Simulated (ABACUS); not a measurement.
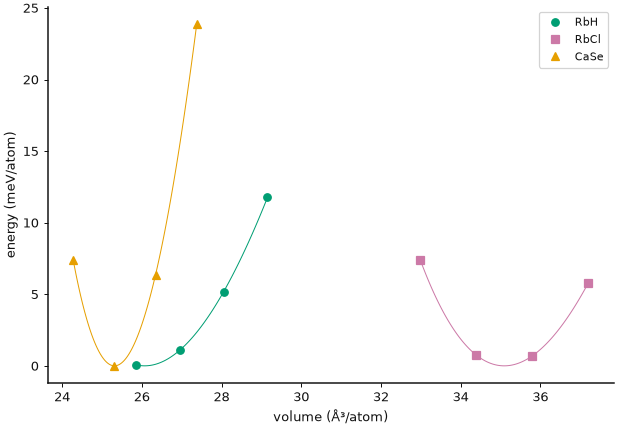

**Figure.** Energy against volume, with one curve for each compound, for CaSe, RbCl and RbH (all in space group Fm-3m (No. 225)).

The fitted equilibrium volumes, smallest first, are CaSe 25.314, RbH 26.071, RbCl 35.094 Å³/atom. The fitted bulk moduli, smallest first, are RbH 12.4, RbCl 16.5, CaSe 52.0 GPa.

Calculation (ABACUS 3.10.1): DFT in plane waves or numerical atomic orbitals with pseudopotentials, no spin polarisation; energies at scaled volumes of the given cell, shape and fractions fixed, counted from the fit's minimum, third-order Birch-Murnaghan fit. Level: PBEsol.

```tsv
setting	value
k mesh	6×6×6
occupations	Fermi–Dirac
smearing width	0.05 eV
potentials	SSSP 1.3 efficiency PBE
wave cutoff	748.3 eV
density cutoff	5987 eV
```

Cost: 14 of the runs behind this (PBEsol equation of state; inputs of 2 atoms) took 3 to 74 s of wall time each (median 19 s), on 4 MPI ranks of AMD EPYC 7R43 (Zen 3) or Intel Xeon 6975P-C (Granite Rapids). The hosts were shared with other jobs, which can slow a run.
